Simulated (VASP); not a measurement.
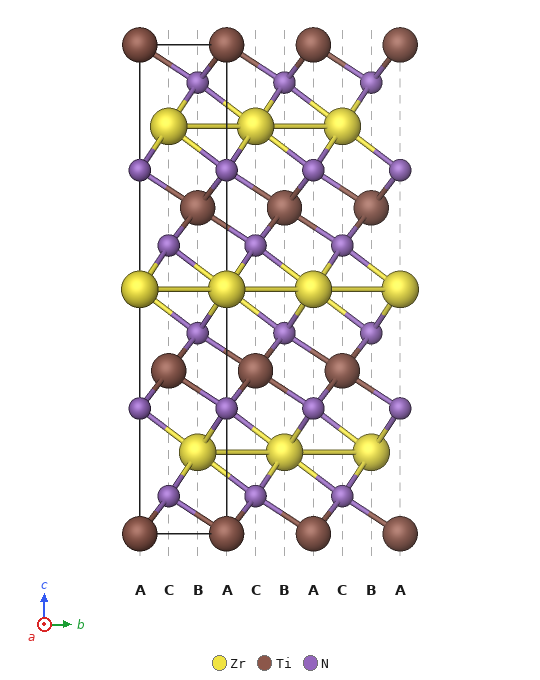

The picture looks along a close-packed row of the hexagonal mesh; c points upwards. The dashed lines mark the three columns A (0, 0), B (1/3, 2/3) and C (2/3, 1/3). The sequence starts with the first layer at or above the cell's origin.

The compound is ZrTiN₂ (space group R-3m, No. 166), taken as a cell listed in the Materials Project, as set up for an electronic-structure calculation.

Give the sequence of layers in one repeat, with element and column.

Answer. Ti(A) – N(C) – Zr(B) – N(A) – Ti(C) – N(B) – Zr(A) – N(C) – Ti(B) – N(A) – Zr(C) – N(B) (twelve layers in 15.35 Å).

How are the N layers alone stacked?

Answer. N layers alone: CABCAB, the cubic close-packed type.

Which positions between or in the N layers do the other atoms fill?

Answer. Zr: three octahedral sites; Ti: three octahedral sites (per hexagonal cell).

Heights of the layers:

```
layer  atoms (column)  height (Å)  to next (Å)
    1           Ti(A)        0.00         1.18
    2            N(C)        1.18         1.38
    3           Zr(B)        2.56         1.38
    4            N(A)        3.94         1.18
    5           Ti(C)        5.12         1.18
    6            N(B)        6.30         1.38
    7           Zr(A)        7.68         1.38
    8            N(C)        9.05         1.18
    9           Ti(B)       10.24         1.18
   10            N(A)       11.42         1.38
   11           Zr(C)       12.80         1.38
   12            N(B)       14.17         1.18
```

Cost: the PBE single point behind this (4 atoms in its input) took 4.9 min of wall time on one MPI rank of Intel Xeon Platinum 8488C (Sapphire Rapids). Command: `mpirun -np 1 vasp_std > vasp.out`. The host was shared with other jobs.
